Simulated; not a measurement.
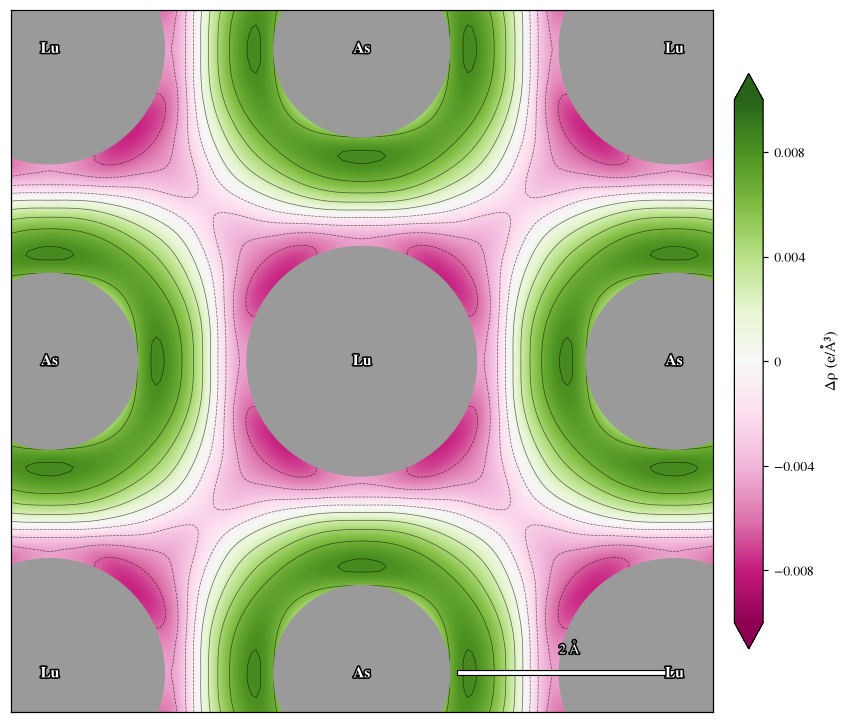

LuAs: difference of two self-consistent densities at the same geometry, ρ(r2SCAN) − ρ(PBE), on the (010) plane of the conventional cell. Grey discs cover the cores, where the PAW densities can't be compared. Cores are masked to 1.0 Å (Lu) and 0.8 Å (As).

Space group Fm-3m. No gap opens at this level; semilocal functionals can close small gaps. The cell comes from a database of computed structures, not from a measurement.

Both runs: unnamed code, scalar-relativistic, plane waves and PAW, same cutoff, k-points and PAW files (made with PBE).

```xyz
8
Lattice="5.6764 0.0000 0.0000 0.0000 5.6764 0.0000 0.0000 0.0000 5.6764" Properties=species:S:1:pos:R:3 pbc="T T T"
Lu    2.8382    0.0000    0.0000
Lu    0.0000    2.8382    0.0000
Lu    0.0000    0.0000    2.8382
Lu    2.8382    2.8382    2.8382
As    0.0000    0.0000    0.0000
As    2.8382    2.8382    0.0000
As    2.8382    0.0000    2.8382
As    0.0000    2.8382    2.8382
```

> How does the change of level move the electrons?

Against PBE, and outside the masked cores, the largest gain, 0.008 e/Å³, lies 1.0 Å from an arsenic nucleus, and the largest loss lies at the edge of the masked core of Lu.
Bader charges are Lu +1.68 and As −1.68 e with PBE and Lu +1.79 and As −1.79 e with r2SCAN.
At this volume the pressure is 1 GPa with PBE and 0 GPa with r2SCAN.

Of two timed runs behind this (inputs of 2 atoms), the shorter took 15 s of wall time and the longer 18 s, on one thread of Arm Neoverse V1. Launch command: `dft run input.yaml --threads 1 --pin off --max-ram 2560MiB --backend cpu --events-out ev --progress --plain --runs-dir out`. The hosts were shared, so the times are rough. The program was a development build.
